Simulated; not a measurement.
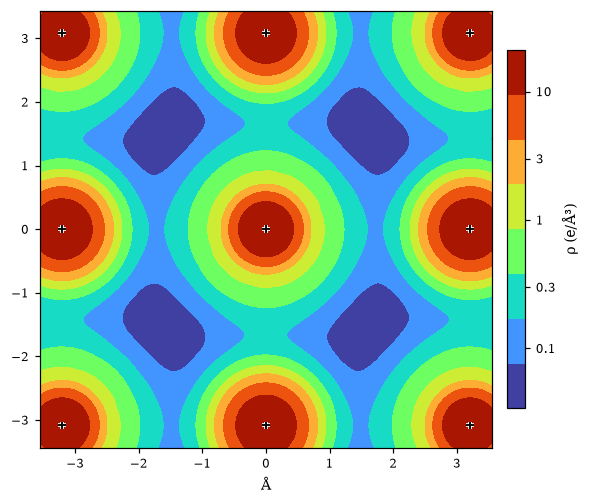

The valence pseudo-density on a plane through atoms (crosses mark nuclei in the plane).

Theory: Kohn-Sham DFT of a periodic cell, PBE, built-in PAW.

Candidates:
A. CrBr$_{2}$, a = 7.49 Å, b = 3.66 Å, c = 6.51 Å, α = 90.00°, β = 96.41°, γ = 90.00°. Space group C2/m; a cell that goes back to a database of computed crystals (as listed there, or changed since), not necessarily the ambient phase; spin-polarised.
B. AgI, a = 4.36 Å, b = 4.36 Å, c = 6.42 Å, α = 90.00°, β = 90.00°, γ = 90.00°. Space group I4/mmm; a cell that goes back to a database of computed crystals (as listed there, or changed since), not necessarily the ambient phase.
C. Si$_{2}$Ni, a = 5.41 Å, b = 5.41 Å, c = 5.41 Å, α = 90.00°, β = 90.00°, γ = 90.00°. Space group Fm-3m; computed pressure about 4 GPa in this cell; the program warned that a starting moment wasn't kept; spin-polarised, but the moments vanished.

Q: Which candidate gave the map?

A: Candidate B: AgI on the (110) plane of the conventional cell, which holds I and Ag. Ag–I (3.08 Å): ρ at the midpoint is about 0.21 e/Å³. Ag–I (3.21 Å): the density is about 0.17 e/Å³ at the midpoint.

Time and hardware: 3 timed runs behind this (PBE single point; inputs of 2 to 3 atoms) took 2.3 to 9.5 s of wall time each, on 2 threads of Arm Neoverse V1 or Arm Neoverse V2. Launch command of the longest: `dft run input.yaml --threads 2 --pin off --max-ram 5120MiB --backend cpu --events-out ev --progress --plain --runs-dir out`. The hosts were shared, and the program was a development build.
